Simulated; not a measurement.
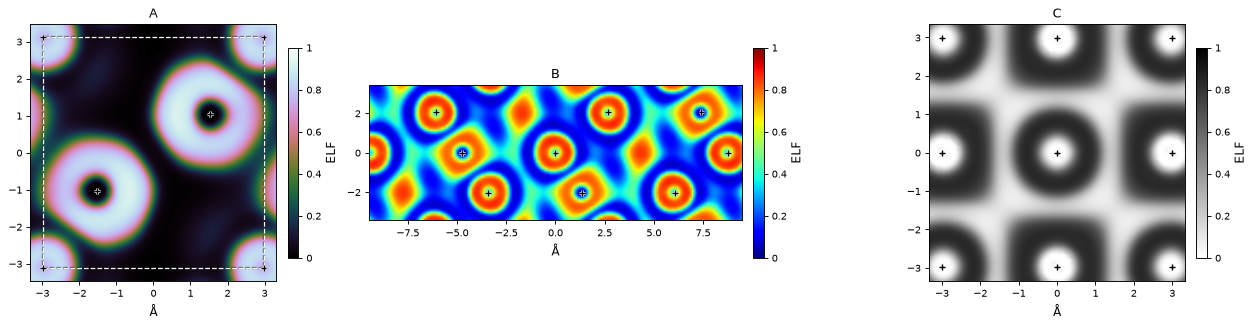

The electron localisation function of 3 systems, each on a plane through atoms (crosses mark nuclei in the plane).

Theory: DFT, PBEsol, PAW with the program's default frozen-core files, scalar-relativistic; relaxation of cell and atoms.

System 1: LaP, the (100) plane of the conventional cell. Space group Fm-3m.

```
La P
1.0
     5.97802    0.00000    0.00000
     0.00000    5.97802    0.00000
     0.00000    0.00000    5.97802
La P
4 4
Cartesian
  0.0000 0.0000 0.0000
  2.9890 2.9890 0.0000
  2.9890 0.0000 2.9890
  0.0000 2.9890 2.9890
  2.9890 0.0000 0.0000
  0.0000 2.9890 0.0000
  0.0000 0.0000 2.9890
  2.9890 2.9890 2.9890
```

System 2: HfS2, the (110) plane of the conventional cell. Space group P-3m1; a cell that goes back to a database of computed crystals (as listed there, or changed since), not necessarily the ambient phase.

System 3: Y2C, the (110) plane of the conventional cell. Space group R-3m.

```
Y C
1.0
     3.56532    0.00000    0.00000
    -1.78266    3.08766    0.00000
     0.00000    0.00000   18.24967
Y C
6 3
Direct
  0.00000 0.00000 0.26022
  0.66667 0.33333 0.59355
  0.33333 0.66667 0.92688
  0.66667 0.33333 0.07312
  0.33333 0.66667 0.40645
  0.00000 0.00000 0.73978
  0.00000 0.00000 0.00000
  0.66667 0.33333 0.33333
  0.33333 0.66667 0.66667
```

Match each panel to its system.

Panel A is system 2, HfS2: the plane holds Hf and S. Hf–S (2.53 Å): the ELF peaks at about 0.85 in the valence shell of S, 0.8 Å from its nucleus, and is about 0.40 at the midpoint. Panel B is system 3, Y2C: the plane holds Y and C. Y–C (2.45 Å): the ELF peaks at about 0.80 in the valence shell of C, 0.7 Å from its nucleus, and is about 0.20 at the midpoint: no localised pair shows between them. Panel C is system 1, LaP: the plane holds La and P. La–P (2.99 Å): the ELF peaks at about 0.85 in the valence shell of P, 0.9 Å from its nucleus, and drops to about 0.20 between the two atoms.

Run times: 3 timed runs behind this (PBEsol relaxation; inputs of 2 to 3 atoms) needed 3.7 to 39 s of wall time each, on 1 to 2 threads of AMD EPYC 9R45 (Zen 5) or Intel Xeon Platinum 8259CL (Skylake/Cascade Lake). Launch command of the longest: `dft run input.yaml --threads 2 --pin off --max-ram 6144MiB --backend cpu --events-out ev --progress --plain --runs-dir out`. The hosts were shared, so the times are rough. The program was a development build.
